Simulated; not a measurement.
Take the following structure.

```
B N
1.0
     2.50228    0.00000    0.00000
    -1.25114    2.16704    0.00000
     0.00000    0.00000    6.62299
B N
2 2
Direct
  0.33333 0.66667 0.25000
  0.66667 0.33333 0.75000
  0.33333 0.66667 0.75000
  0.66667 0.33333 0.25000
```

Q: Describe what this structure looks like.

A: This is BN. It is primitive hexagonal, space group P6_3/mmc (No. 194). With Z = 2, the cell contains 2 B, 2 N. The polyhedra are BN3 triangles; they share corners. Each B atom is coordinated by three N in a trigonal planar arrangement at 1.44 Å. Each N atom is coordinated by three B in a trigonal planar arrangement at 1.44 Å. The contacts within bonding distance build BN layers parallel to (001).

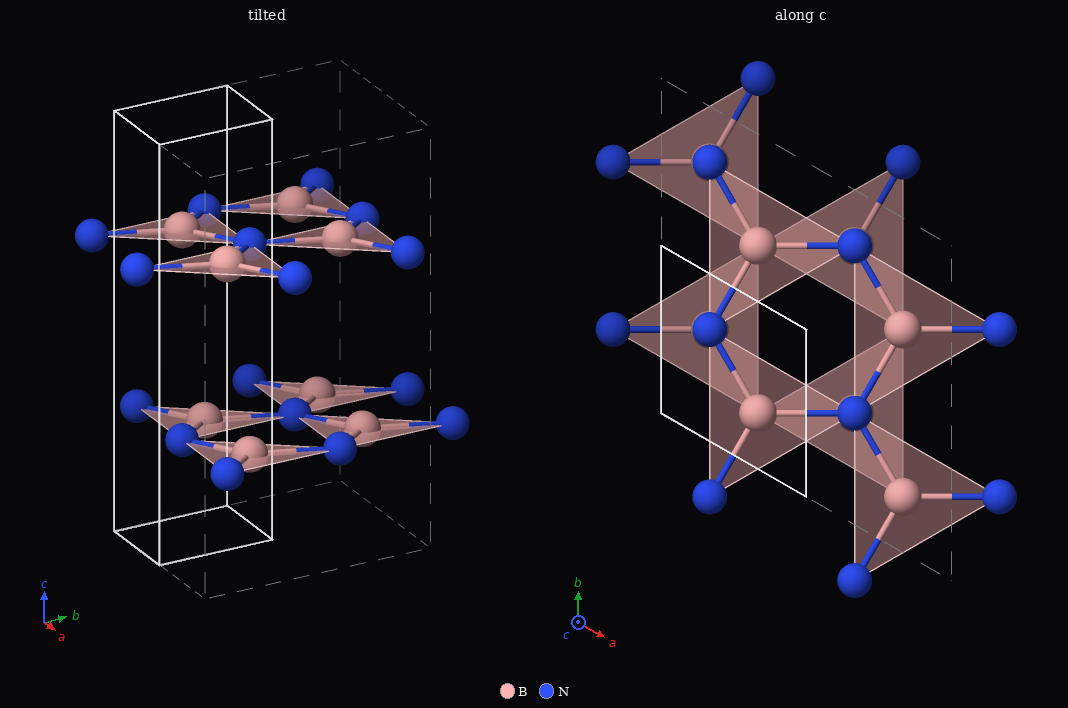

The image is a polyhedral drawing of a crystal, viewed slightly off an axis and along the c axis. Solid lines give the conventional unit cell, repeated here 2×2×1 times. Some atoms of the next cells are drawn as well.

The initial geometry was a structure listed in the Materials Project. It was relaxed with DFT PBEsol, scalar-relativistic, plane waves, PAW under a constraint or pressure on the cell, so some stress remains.

A run of the calculation behind this (4 atoms in its input) needed 15 s of wall time on one thread of Arm Neoverse V2, with a peak memory of 0.31 GiB. Command: `dft run input.yaml --threads 1 --pin off --max-ram 2560MiB --backend cpu --events-out ev --progress --plain --runs-dir out`. The host was shared, so the time is rough. The program was a development build.
